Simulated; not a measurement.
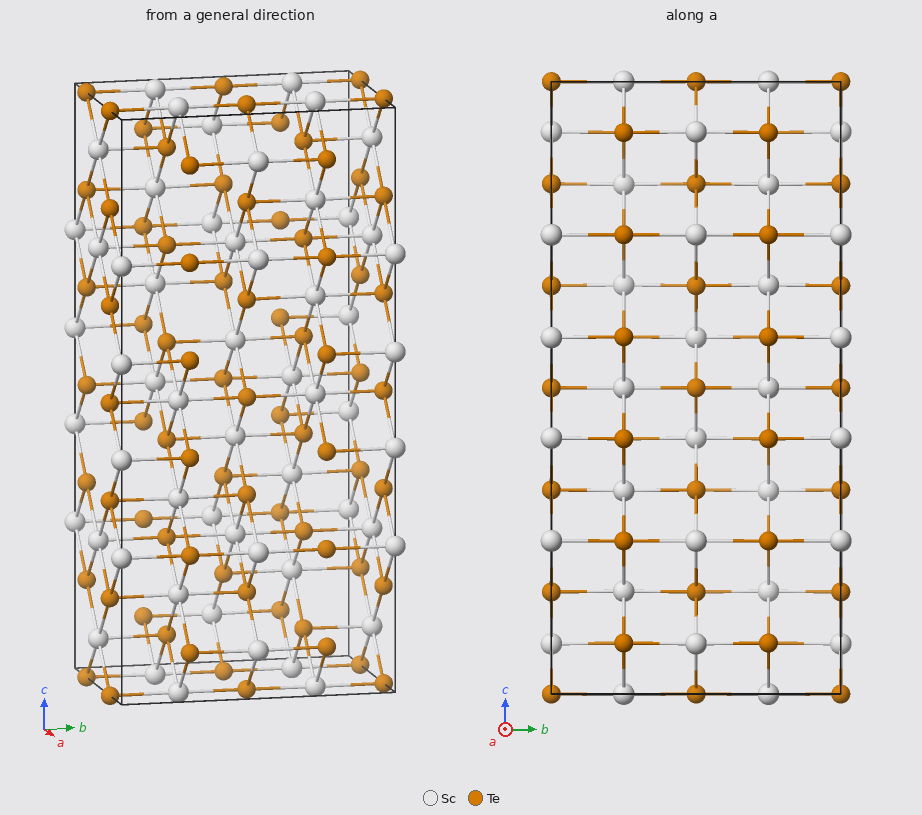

The crystal in a ball-and-stick representation, seen from a general direction and along the a axis. Thin lines show the conventional unit cell, with boundary atoms drawn in all their periodic places.

The composition is Sc$_{2}$Te$_{3}$.

Which atoms are bonded to Sc?

Each Sc has six Te in an octahedral arrangement.

What is the coordination of Te?

Four Sc.

What kind of network do the bonds form?

The bonds build a three-dimensional framework.

The structure comes from a measured structure from the Crystallography Open Database. Earlier steps of the study may have refined or changed the cell and positions. It went into a calculation with the program.

Time and hardware: the run behind this (20 atoms in its input) needed 5.3 min (wall time) on 4 threads of Arm Neoverse N1, with a peak memory of 5.9 GiB. The host was shared, so the time is rough. The program was a development build.
